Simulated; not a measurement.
# Ir (Iridium) (Fm-3m): convergence with wavefunction cutoff

Aim: find how far wavefunction cutoff must go before the results for Ir (Iridium) settle, at r2SCAN. This setting moves, with any that are tied to it; all else stays.

Program: an electronic-structure code. These are calculated values, not measurements. Logs are shortened: lines on timing, memory, paths and dates and some standing lists are left out, and cuts for length are marked.

## Step 1: Starting point

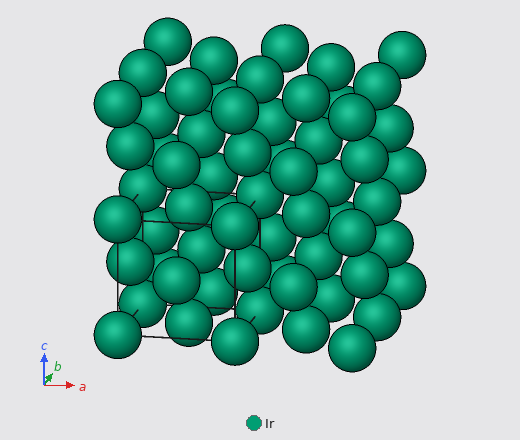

The structure, seen slightly off an axis (iridium teal).

## Step 2: With wavefunction cutoff 200 eV

The input, input.yaml:

```yaml
crystal:
  lattice:
    - [0.0, 1.9156, 1.9156]
    - [1.9156, 0.0, 1.9156]
    - [1.9156, 1.9156, 0.0]
  atoms:
    - { symbol: Ir, position: [0.0, 0.0, 0.0] }
hamiltonian:
  xc: r2scan
  pseudopotentials: { kind: paw }
kpoints:
  mp_grid: { grid: [10, 10, 10] }
scf:
  occupations: { method: gaussian, width: 0.1 }
output:
  forces: true
  stress: true
  eigenvalues: true
basis:
  ecutwfc: "200 eV"
```

Potentials or basis: built-in PAW.

Run with:

```bash
> dft run input.yaml --threads 2 --pin off --max-ram 5632MiB --backend cpu --events-out ev --progress --plain --runs-dir out
```

It took 0.75 s on 2 threads of Intel Xeon Platinum 8259CL at 2.50GHz (Skylake/Cascade Lake), shared host; peak memory 0.31 GiB.

What came out:

```
Free energy            : -11938.1530 eV
Pressure               : -16.2 GPa
Band gap on the k mesh : none (metal or under the smearing width)
```

## Step 3: With wavefunction cutoff 250 eV

Edit input.yaml of step 2 so:

```diff
@@ -19,2 +19,2 @@
 basis:
-  ecutwfc: "200 eV"
+  ecutwfc: "250 eV"
```

Potentials or basis: built-in PAW.

Run with:

```bash
> dft run input.yaml --threads 2 --pin off --max-ram 5632MiB --backend cpu --events-out ev --progress --plain --runs-dir out
```

It took 0.8 s on 2 threads of Intel Xeon Platinum 8259CL at 2.50GHz (Skylake/Cascade Lake), shared host; peak memory 0.31 GiB.

What came out:

```yaml
Free_energy: -11947.0637 eV
Pressure: 12.8 GPa
Band_gap_on_the_k_mesh: none (metal or under the smearing width)
```

## Step 4: With wavefunction cutoff 300 eV

Edit input.yaml of step 3 so:

```diff
@@ -19,2 +19,2 @@
 basis:
-  ecutwfc: "250 eV"
+  ecutwfc: "300 eV"
```

Run with:

```bash
> dft run input.yaml --threads 2 --pin off --max-ram 5632MiB --backend cpu --events-out ev --progress --plain --runs-dir out
```

Run time: 0.88 s. Hardware: 2 threads of Intel Xeon Platinum 8259CL at 2.50GHz (Skylake/Cascade Lake), shared host; peak memory 0.31 GiB.

Results:

| Quantity | Value |
| --- | --- |
| Free energy | -11948.5485 eV |
| Pressure | 3.3 GPa |
| Band gap on the k mesh | none (metal or under the smearing width) |

## Step 5: With wavefunction cutoff 350 eV

Edit input.yaml of step 4 so:

```diff
@@ -19,2 +19,2 @@
 basis:
-  ecutwfc: "300 eV"
+  ecutwfc: "350 eV"
```

Run with:

```bash
> dft run input.yaml --threads 2 --pin off --max-ram 5632MiB --backend cpu --events-out ev --progress --plain --runs-dir out
```

Run time: 0.94 s. Hardware: 2 threads of Intel Xeon Platinum 8259CL at 2.50GHz (Skylake/Cascade Lake), shared host; peak memory 0.32 GiB.

Results:

* Free energy: -11948.7156 eV
* Pressure: 3.8 GPa
* Band gap on the k mesh: none (metal or under the smearing width)

## Step 6: With wavefunction cutoff 400 eV

Edit input.yaml of step 5 so:

```diff
@@ -19,2 +19,2 @@
 basis:
-  ecutwfc: "350 eV"
+  ecutwfc: "400 eV"
```

Potentials or basis: built-in PAW.

Run with:

```bash
> dft run input.yaml --threads 2 --pin off --max-ram 5632MiB --backend cpu --events-out ev --progress --plain --runs-dir out
```

Wall time 0.95 s (2 threads of Intel Xeon Platinum 8259CL at 2.50GHz (Skylake/Cascade Lake), shared host); peak memory 0.32 GiB.

It converged, with:

| Quantity | Value |
| --- | --- |
| Free energy | -11948.7278 eV |
| Pressure | 4.0 GPa |
| Band gap on the k mesh | none (metal or under the smearing width) |

## Step 7: With wavefunction cutoff 450 eV

Edit input.yaml of step 6 so:

```diff
@@ -19,2 +19,2 @@
 basis:
-  ecutwfc: "400 eV"
+  ecutwfc: "450 eV"
```

Run with:

```bash
> dft run input.yaml --threads 2 --pin off --max-ram 5632MiB --backend cpu --events-out ev --progress --plain --runs-dir out
```

It took 1 s on 2 threads of Intel Xeon Platinum 8259CL at 2.50GHz (Skylake/Cascade Lake), shared host; peak memory 0.34 GiB.

It converged, with:

| Property | Result |
| --- | --- |
| Free energy | -11948.7302 eV |
| Pressure | 4.0 GPa |
| Band gap on the k mesh | none (metal or under the smearing width) |

## Step 8: With wavefunction cutoff 500 eV

Edit input.yaml of step 7 so:

```diff
@@ -19,2 +19,2 @@
 basis:
-  ecutwfc: "450 eV"
+  ecutwfc: "500 eV"
```

Run with:

```bash
> dft run input.yaml --threads 2 --pin off --max-ram 5632MiB --backend cpu --events-out ev --progress --plain --runs-dir out
```

Wall time 1.1 s (2 threads of Intel Xeon Platinum 8259CL at 2.50GHz (Skylake/Cascade Lake), shared host); peak memory 0.34 GiB.

Results (log left out):

```yaml
Free_energy: -11948.7324 eV
Pressure: 4.0 GPa
Band_gap_on_the_k_mesh: none (metal or under the smearing width)
```

## Step 9: With wavefunction cutoff 600 eV

Edit input.yaml of step 8 so:

```diff
@@ -19,2 +19,2 @@
 basis:
-  ecutwfc: "500 eV"
+  ecutwfc: "600 eV"
```

Potentials or basis: built-in PAW.

Run with:

```bash
> dft run input.yaml --threads 2 --pin off --max-ram 5632MiB --backend cpu --events-out ev --progress --plain --runs-dir out
```

Run time: 1.5 s. Hardware: 2 threads of Intel Xeon Platinum 8259CL at 2.50GHz (Skylake/Cascade Lake), shared host; peak memory 0.37 GiB.

The run converged. Its results:

| Property | Result |
| --- | --- |
| Free energy | -11948.7340 eV |
| Pressure | 4.0 GPa |
| Band gap on the k mesh | none (metal or under the smearing width) |

## Step 10: With wavefunction cutoff 800 eV

Edit input.yaml of step 9 so:

```diff
@@ -19,2 +19,2 @@
 basis:
-  ecutwfc: "600 eV"
+  ecutwfc: "800 eV"
```

Potentials or basis: built-in PAW.

Run with:

```bash
> dft run input.yaml --threads 2 --pin off --max-ram 5632MiB --backend cpu --events-out ev --progress --plain --runs-dir out
```

What it wrote:

```text
Warning: RAYON_NUM_THREADS=2 ignored (pool sized by the plan → 2); use --threads N
Engine: dft, x86_64-unknown-linux-gnu
Pseudopotentials: kind: paw
Pseudopotential: Ir, paw, valence charge 17, recommended cutoff 500 eV (meta_gga), Ir.paw
Functional definition: r2SCAN
  parameter k0 = 0.174
  parameter k1 = 0.065
  parameter a1 = 4.9479
  exchange = r2scan_x(k0 = k0, k1 = k1, a1 = a1)
  correlation = r2scan_c
Crystal: 1 atoms, lattice volume = 14.059 Å³
Basis set: ecut = 800 eV, 725 PW (Γ), exchange–correlation on 100×100×100 points (64 copies of the dense FFT grid, shifted against one another)
Bands: 13, of which v1, the nominal top of the filled ones, is band 9 counted from 1 (8 counted from 0)
Symmetry: 48 space group operations
Space group: Fm-3m (ITA 225), of the structure as read, at distance tolerance 2.4e-5 Å
k-points: 47 of 1000
Non-local potential: Ir, projectors of the file, l = 0: 3, l = 1: 2, l = 2: 2, l = 3: 1
PAW form: soft (Blöchl's): semilocal exchange-correlation on the pseudo side does not see the compensation charge
PAW frozen core: Ir, regenerated for the run's functional (the file was generated under x = pbe(κ = 0.804, μ = 0.2195149727645171), c = pbe(β = 0.06672455060314922))
PAW one-centre angular grid: Ir, 590 points (default); XC on 160 Gauss nodes
Initial density: superposition of atomic densities (neutral atoms: chi_scale 0, normalization atom), corrected by the library's trained network
Initial wavefunctions: pseudopotential atomic-orbital guess
Functional: x = r2scan, c = r2scan; τ floored in thin density (d = 2e-4 eV/Å³)
SCF iter   1: F=—  HF=-11948.706287 eV  |F-HF|=—  |Δ(HF+E_count)|=         —  Δρ=1.32e-2  dr2=8.58e-3  dr2_τ=3.82e-2  ethr=1.77e-3  ⟨swp⟩=5.1  Hψ=3594  notcnv=0
preconditioner: auto → none  [metal: Δε(μ)=0.034 eV  Ē_g=14.986 eV  σ=0.100 eV  W_gap=0.19  n_scr=0 (ndim 8)  ℏωp=29.7 eV  f_vac=0.000  D(μ)=0.98/eV (n_scr^D=14)]
SCF iter   2: F=—  HF=-11948.734548 eV  |F-HF|=—  |Δ(HF+E_count)|=   2.83e-2  Δρ=6.77e-3  dr2=1.26e-3  dr2_τ=4.59e-4  ethr=5.05e-5  ⟨swp⟩=2.0  Hψ=1387  notcnv=0  defer=21
SCF iter   3: F=—  HF=-11948.735303 eV  |F-HF|=—  |Δ(HF+E_count)|=   7.55e-4  Δρ=1.79e-3  dr2=8.61e-5  dr2_τ=4.03e-5  ethr=7.40e-6  ⟨swp⟩=2.4  Hψ=756  notcnv=0  defer=21
SCF iter   4: F=—  HF=-11948.735355 eV  |F-HF|=—  |Δ(HF+E_count)|=   5.21e-5  Δρ=1.55e-4  dr2=1.31e-6  dr2_τ=1.47e-7  ethr=5.07e-7  ⟨swp⟩=2.3  Hψ=898  notcnv=0  defer=21
SCF iter   5: F=—  HF=-11948.735356 eV  |F-HF|=—  |Δ(HF+E_count)|=   7.11e-7  Δρ=4.48e-5  dr2=1.41e-7  dr2_τ=2.47e-8  ethr=7.73e-9  ⟨swp⟩=2.1  Hψ=876  notcnv=0  defer=21
SCF iter   6: F=-11948.735356 eV  HF=-11948.735356 eV  |F-HF|=5.82e-9  |Δ(HF+E_count)|=   6.64e-8  Δρ=1.51e-5  dr2=1.78e-8  dr2_τ=1.96e-9  ethr=5.88e-10  ⟨swp⟩=6.2  Hψ=2639  notcnv=0
SCF 1 converged in 6 iterations: F = -11948.735356 eV  dr2 = 1.78e-8
SCF converged after 6 iterations
Free energy (F): -11948.735356 eV
Harris-Foulkes:  -11948.735356 eV  (|F-HF|=5.82e-9)
Internal energy: -11948.730828 eV  (E = F + TS)
E sigma→0 (E₀):  -11948.733092 eV
Entropy (-TS):   -0.004527 eV (-4.527 meV/atom)
Fermi energy:    25.865655 eV
--- Per-component energies (eV) ---
  E_band       = -97.739342
  E_kinetic    = 623.976660
  E_local      = -1058.916406  (includes V_loc(G=0)·N_el)
  E_nonlocal   = 73.959016
  E_hartree    = 408.076075
  E_xc         = -255.690676
  E_vxc        = -333.871292  (∫ρ·V_xc dr)
  E_paw        = -9249.751214  (= ΣΔE_a)
  E_vpaw       = -239.745941  (= ΣTr[D̂ρ^β])
  E_aug_tail   = -0.000015  (compensation charges beyond the density's cutoff)
  E_vtau       = 20.710643  (kinetic-family band-sum trace: ∫τ·v_τ [+ j·A + Jᵃ·Aᵃ] dr)
  E_ewald      = -2490.067375
  E_core_change = -0.316894  (= ΣΔE_core)
  E_smearing   = -0.004527  (= −TS)
  E_closure    = 0.000000  (closes the sum)
  Σ components = -11948.735356   (vs F -11948.735356, Δ=0.00e0)
--- Forces (eV/Å), atoms counted from 1 ---
  atom   1  Ir    -0.00000000     0.00000000    -0.00000000
  max |Σ_I F_I| component: 2.77e-32 eV/Å
--- Stress (GPa, compression-positive) ---
        4.002586       0.000000      -0.000000
        0.000000       4.002586      -0.000000
       -0.000000      -0.000000       4.002586
  P = ⅓ Tr σ = 4.0026 GPa (40.026 kbar)
--- Band table (eV; the first three rows and the last of 47) ---
  k-point 0: bands = ["-69.1807", "-25.0013", "-25.0013", "-25.0013", "14.2070", "21.7430", "21.7430", "21.7430", "24.4789", "24.4789", "40.0100", "45.8537", "45.8537"]
  k-point 1: bands = ["-69.1733", "-25.0875", "-25.0130", "-25.0130", "14.6699", "21.5068", "21.9319", "21.9319", "24.3657", "24.3657", "40.7891", "44.1500", "46.6210"]
  k-point 2: bands = ["-69.1540", "-25.3097", "-25.0436", "-25.0436", "15.8653", "21.1469", "22.2091", "22.2091", "24.3943", "24.3943", "41.3355", "42.5694", "48.7276"]
  k-point 46: bands = ["-69.0776", "-25.6512", "-25.4974", "-25.3301", "18.9947", "19.7714", "21.7696", "24.1958", "27.3942", "33.9386", "34.5818", "36.3619", "39.7596"]
```

It took 1.9 s on 2 threads of Intel Xeon Platinum 8259CL at 2.50GHz (Skylake/Cascade Lake), shared host; peak memory 0.39 GiB.

Results:

```
Free energy            : -11948.7354 eV
Pressure               : 4.0 GPa
Band gap on the k mesh : none (metal or under the smearing width)
```

## Step 11: The series at a glance

```
wavefunction cutoff  energy less the tightest run, at zero smearing (meV/atom)  pressure (GPa)  SCF cycles  CPU time (s)  peak memory (GiB)
             200 eV                                                   10582.01          -16.24           7           1.1               0.31
             250 eV                                                    1671.51           12.78           6           1.1               0.31
             300 eV                                                     186.79            3.30           6           1.3               0.31
             350 eV                                                      19.71            3.84           6           1.4               0.32
             400 eV                                                       7.54            4.02           6           1.4               0.32
             450 eV                                                       5.11            4.01           6           1.6               0.34
             500 eV                                                       2.98            4.01           6           1.8               0.34
             600 eV                                                       1.36            4.02           6           2.5               0.37
             800 eV                                                       0.00            4.00           6           3.2               0.39
```

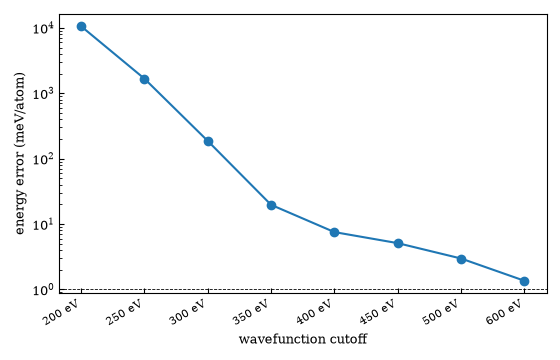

Size of the energy error against the tightest run, which is left out; errors under 0.01 meV/atom are drawn at 0.01, and the dashed line marks 1 meV/atom.

Against the tightest run, the pressure stays within 0.1 GPa from 400 eV on. Not settled before the last step: the energy (to 1 meV/atom). The tightest run that finished is the yardstick and may itself not be fully converged.
